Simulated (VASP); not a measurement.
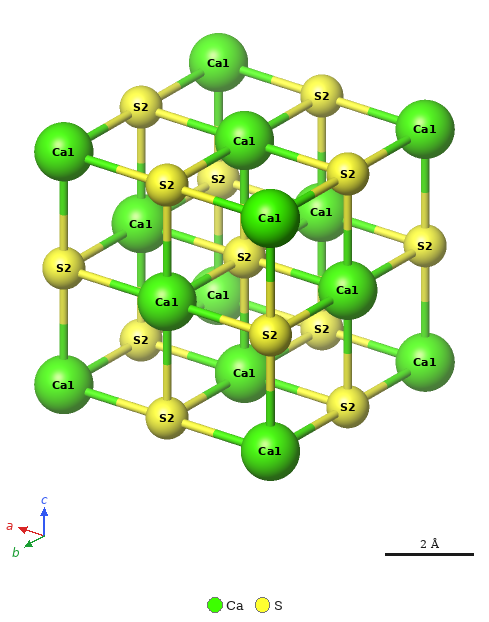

**Figure 1.** The structure (ball-and-stick view of the cell 4 times as large as that of the calculation, set on its symmetry axes, seen at an oblique angle; atoms are numbered from 1 in the order of the input).

**Single-point calculation, with input and output: CaS**

The run: single-point calculation of CaS (Fm-3m, 2 atoms in the cell). Method and program: DFT, plane waves, PAW, settings varied from a PBE run (VASP 6.6.1).

The structure derives from an entry of the Crystallography Open Database. The geometry comes from this level: r2SCAN (a point of a series of strains).

**OSZICAR**
```
N       E                     dE             d eps       ncg     rms          rms(c)
DAV:   1     0.106729273153E+03    0.10673E+03   -0.75983E+03   870   0.998E+02
DAV:   2    -0.546487240954E+01   -0.11219E+03   -0.10683E+03  1059   0.244E+02
DAV:   3    -0.103242532420E+02   -0.48594E+01   -0.48140E+01  1245   0.482E+01
DAV:   4    -0.105801158306E+02   -0.25586E+00   -0.25576E+00  1269   0.945E+00
DAV:   5    -0.105820591941E+02   -0.19434E-02   -0.19433E-02  1188   0.898E-01    0.497E+00
DAV:   6    -0.102865635158E+02    0.29550E+00   -0.48324E-01  1024   0.348E+00    0.323E+00
DAV:   7    -0.102845692249E+02    0.19943E-02   -0.11389E-01  1112   0.204E+00    0.178E+00
DAV:   8    -0.102934003433E+02   -0.88311E-02   -0.24397E-02   955   0.120E+00    0.410E-01
DAV:   9    -0.102927329542E+02    0.66739E-03   -0.13996E-03  1101   0.307E-01    0.119E-01
DAV:  10    -0.102931050645E+02   -0.37211E-03   -0.42595E-04  1083   0.137E-01    0.356E-02
DAV:  11    -0.102931528352E+02   -0.47771E-04   -0.90267E-05  1024   0.702E-02    0.208E-02
DAV:  12    -0.102931536057E+02   -0.77053E-06   -0.54583E-06  1117   0.175E-02
   1 F= -.10293154E+02 E0= -.10293154E+02  d E =-.657269E-10
```

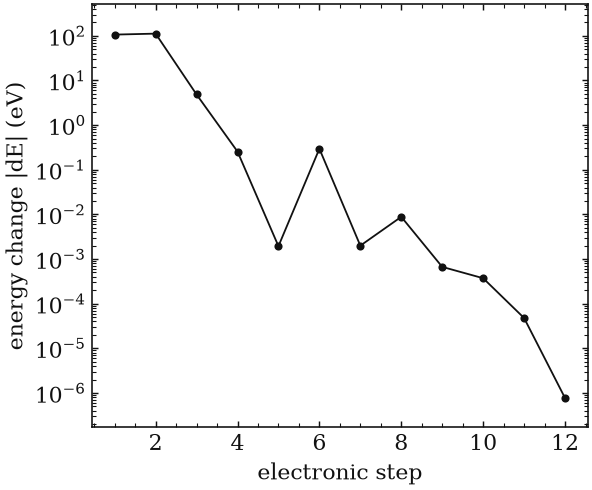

**Figure 2.** Convergence of the self-consistent field: energy change |dE| against the electronic step. It takes 12 electronic steps. The density is held fixed in the first few steps, and dE rises again when its update begins.

**Parts of OUTCAR**
```
k-points           NKPTS =     29   k-points in BZ     NKDIM =     29   number of bands    NBANDS=     15

   NELECT =      16.0000    total number of electrons

   dimension x,y,z NGX =    32 NGY =   32 NGZ =   32
   dimension x,y,z NGXF=    64 NGYF=   64 NGZF=   64

  energy-cutoff  :      520.00
  volume of cell :       51.49
      direct lattice vectors                 reciprocal lattice vectors
     0.000000000  2.952739779  2.952739779    -0.169334258  0.169334258  0.169334258
     2.952739779  0.000000000  2.952739779     0.169334258 -0.169334258  0.169334258
     2.952739779  2.952739779  0.000000000     0.169334258  0.169334258 -0.169334258

 k-points in reciprocal lattice and weights: KPOINTS created by Atomic Simulation Env
   0.00000000  0.00000000  0.00000000       0.002
   0.12500000  0.00000000  0.00000000       0.016
   0.25000000  0.00000000  0.00000000       0.016
   0.37500000  0.00000000  0.00000000       0.016
   0.50000000  0.00000000  0.00000000       0.008
   0.12500000  0.12500000  0.00000000       0.012
   0.25000000  0.12500000  0.00000000       0.047
   0.37500000  0.12500000  0.00000000       0.047
   0.50000000  0.12500000  0.00000000       0.047
  -0.37500000  0.12500000  0.00000000       0.047
  -0.25000000  0.12500000  0.00000000       0.047
  -0.12500000  0.12500000  0.00000000       0.023
   0.25000000  0.25000000  0.00000000       0.012
   0.37500000  0.25000000  0.00000000       0.047
   0.50000000  0.25000000  0.00000000       0.047
  -0.37500000  0.25000000  0.00000000       0.047
  -0.25000000  0.25000000  0.00000000       0.023
   0.37500000  0.37500000  0.00000000       0.012
   0.50000000  0.37500000  0.00000000       0.047
  -0.37500000  0.37500000  0.00000000       0.023
   0.50000000  0.50000000  0.00000000       0.006
   0.37500000  0.25000000  0.12500000       0.047
   0.50000000  0.25000000  0.12500000       0.094
  -0.37500000  0.25000000  0.12500000       0.047
   0.50000000  0.37500000  0.12500000       0.047
  -0.37500000  0.37500000  0.12500000       0.094
  -0.25000000  0.37500000  0.12500000       0.047
  -0.37500000  0.50000000  0.12500000       0.023
  -0.25000000  0.50000000  0.25000000       0.012

 E-fermi :   3.3434

 k-point     1 :       0.0000    0.0000    0.0000
  band No.  band energies     occupation
      1     -37.5916      2.00000
      2     -18.5573      2.00000
      3     -18.5573      2.00000
      4     -18.5573      2.00000
      5      -8.9888      2.00000
      6       2.0039      2.00000
      7       2.0039      2.00000
      8       2.0039      2.00000
      9       5.5116      0.00000
     10       6.1471      0.00000
     11       6.1471      0.00000
     12       6.1471      0.00000
     13       6.6508      0.00000
     14       6.6508      0.00000
     15      12.5961      0.00000

 k-point     2 :       0.1250    0.0000    0.0000
  band No.  band energies     occupation
      1     -37.5907      2.00000
      2     -18.5722      2.00000
      3     -18.5585      2.00000
      4     -18.5585      2.00000
      5      -8.9072      2.00000
      6       1.4064      2.00000
      7       1.8241      2.00000
      8       1.8241      2.00000
      9       5.9456      0.00000
     10       6.3426      0.00000
     11       6.3426      0.00000
     12       6.4258      0.00000
     13       6.9875      0.00000
     14       6.9875      0.00000
     15      12.5379      0.00000

 k-point     3 :       0.2500    0.0000    0.0000
  band No.  band energies     occupation
      1     -37.5885      2.00000
      2     -18.6077      2.00000
      3     -18.5616      2.00000
      4     -18.5616      2.00000
      5      -8.7011      2.00000
      6       0.3736      2.00000
      7       1.4598      2.00000
      8       1.4598      2.00000
      9       6.1506      0.00000
     10       6.8383      0.00000
     11       6.8383      0.00000
     12       7.6006      0.00000
     13       7.8354      0.00000
     14       7.8354      0.00000
     15      11.7196      0.00000

 k-point     4 :       0.3750    0.0000    0.0000
  band No.  band energies     occupation
      1     -37.5863      2.00000
      2     -18.6427      2.00000
      3     -18.5647      2.00000
      4     -18.5647      2.00000
      5      -8.4796      2.00000
      6      -0.4296      2.00000
      7       1.1594      2.00000
      8       1.1594      2.00000
      9       6.5443      0.00000
     10       7.4781      0.00000
     11       7.4781      0.00000
     12       8.0749      0.00000
     13       8.8168      0.00000
     14       8.8168      0.00000
     15      11.3603      0.00000

 k-point     5 :       0.5000    0.0000    0.0000
  band No.  band energies     occupation
      1     -37.5854      2.00000
      2     -18.6570      2.00000
      3     -18.5660      2.00000
      4     -18.5660      2.00000
      5      -8.3823      2.00000
      6      -0.7290      2.00000
      7       1.0479      2.00000
      8       1.0479      2.00000
      9       6.9910      0.00000
     10       7.6862      0.00000
     11       7.8365      0.00000
     12       7.8365      0.00000
     13       9.4541      0.00000
     14       9.4541      0.00000
     15      10.5066      0.00000

 [... the levels of 23 k-points are left out ...]

 k-point    29 :      -0.2500    0.5000    0.2500
  band No.  band energies     occupation
      1     -37.5833      2.00000
      2     -18.6105      2.00000
      3     -18.6105      2.00000
      4     -18.5929      2.00000
      5      -8.4033      2.00000
      6       0.4217      2.00000
      7       0.4217      2.00000
      8       0.6600      2.00000
      9       6.6855      0.00000
     10       6.6855      0.00000
     11       7.6506      0.00000
     12       7.9558      0.00000
     13       8.3472      0.00000
     14      10.4204      0.00000
     15      11.3666      0.00000

  Total       -1.4617521     -1.4617521     -1.4617521      0.0000000      0.0000000      0.0000000
  in kB      -45.4861085    -45.4861085    -45.4861085      0.0000000      0.0000000      0.0000000
  external PRESSURE =     -45.4861085 kB  Pullay stress =       0.0000000 kB

 POSITION                                       TOTAL-FORCE (eV/Angst)
 -----------------------------------------------------------------------------------
      0.00000      0.00000      0.00000         0.000000      0.000000      0.000000
      2.95274      2.95274      2.95274         0.000000     -0.000000     -0.000000
 -----------------------------------------------------------------------------------
    total drift:                                0.000000     -0.000000     -0.000000

  FREE ENERGIE OF THE ION-ELECTRON SYSTEM (eV)
  ---------------------------------------------------
  free  energy   TOTEN  =       -10.2931536057 eV

  energy  without entropy=      -10.2931536057  energy(sigma->0) =      -10.29315361
```

This output came from the following input.

**INCAR**
```
ENCUT = 520.000000
GGA = PE
PREC = Accurate
IBRION = -1
ISIF = 2
NBANDS = 15
NSW = 0
LASPH = .TRUE.
LCHARG = .FALSE.
LWAVE = .FALSE.
LREAL = .FALSE.
ISMEAR = 0
SIGMA = 0.3
EDIFF = 1e-06
NELM = 94
```

**KPOINTS**
```
KPOINTS created by Atomic Simulation Environment
0
Gamma
8 8 8
0 0 0
```

**POSCAR**
```
Ca S
 1.0000000000000000
     0.0000000000000000    2.9527397793999999    2.9527397793999999
     2.9527397793999999    0.0000000000000000    2.9527397793999999
     2.9527397793999999    2.9527397793999999    0.0000000000000000
 Ca  S
   1   1
Cartesian
  0.0000000000000000  0.0000000000000000  0.0000000000000000
  2.9527397793999999  2.9527397793999999  2.9527397793999999
```

Launch command:
```bash
mpirun -np 1 vasp_std
```

**Summary**

```json
{"quantity": "outcome", "value": "converged"}
{"quantity": "space group (tolerance 0.01 Å)", "value": "Fm-3m (225)"}
{"quantity": "electrons treated", "value": "16"}
{"quantity": "free energy", "value": "−10.2932 eV"}
{"quantity": "Fermi energy", "value": "3.343 eV"}
{"quantity": "band gap", "value": "2.56 eV"}
{"quantity": "pressure", "value": "−4.55 GPa"}
{"quantity": "largest force (length of the vector)", "value": "under 0.001 eV/Å"}
{"quantity": "hardware", "value": "1 CPU thread, shared host"}
{"quantity": "wall time", "value": "18 s"}
{"quantity": "peak memory", "value": "0.17 GiB"}
```

**Remarks**

Settings noted for this run: ISMEAR = 0; SIGMA = 0.3; EDIFF = 1e-06; NELM = 94. These settings are looser than, or depart from, a standard set-up, so the numbers are not reference values for this system.

Hardware used: one MPI rank of Intel Xeon Platinum 8488C. The machine was shared with other jobs.
